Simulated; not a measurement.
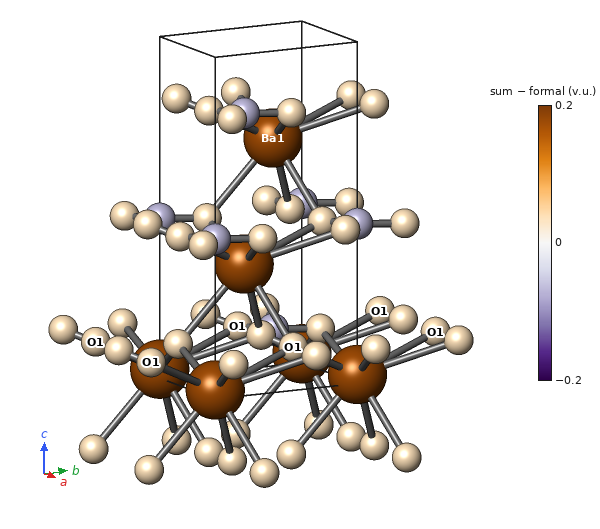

Atoms of BaCO3 in space group R3m coloured by their computed bond-valence sum less the size of their formal valence (view slightly off an axis).

Bond valence s = exp((R0 − d)/b), R0 fitted to published crystal structures with b = 0.37 Å; R0 in Å: Ba2+–O 2.279; C4+–O 1.387.

Origin of the cell: the end point of a relaxation with the program, DFT r2SCAN, scalar-relativistic, plane waves, PAW.

```
Ba C O
1.0
     5.35869    0.00000    0.00000
    -2.67934    4.64076    0.00000
     0.00000    0.00000    9.02655
Ba C O
3 3 9
Direct
  0.33333 0.66667 0.69299
  0.00000 0.00000 0.02633
  0.66667 0.33333 0.35966
  0.33333 0.66667 0.13419
  0.00000 0.00000 0.46753
  0.66667 0.33333 0.80086
  0.05570 0.52785 0.13138
  0.47215 0.52785 0.13138
  0.47215 0.94430 0.13138
  0.72237 0.86118 0.46472
  0.13882 0.86118 0.46472
  0.13882 0.27763 0.46472
  0.38903 0.19452 0.79805
  0.80548 0.19452 0.79805
  0.80548 0.61097 0.79805
```

Site labels: Ba1 at 0.333, 0.667, 0.693; C1 at 0.333, 0.667, 0.134; O1 at 0.056, 0.528, 0.131.

### Which site departs most from its formal valence?

Ba1, whose sum is 2.18 against 2: it is overbonded, its bonds being short for the ion.

### Give the sums of all sites.

```csv
site,"x, y, z",formal valence,bond-valence sum,difference
Ba1,"0.333, 0.667, 0.693",+2,2.18,0.18
C1,"0.333, 0.667, 0.134",+4,3.93,-0.07
O1,"0.056, 0.528, 0.131",−2,2.04,0.04
```

### Is the structure strained by this measure?

The global instability index (root mean square of the differences over all atoms) is 0.09 v.u.: little strain.

The r2SCAN cell relaxation behind this (5 atoms in its input) took 2 min of wall time on one thread (processor not recorded). The program was a development build.
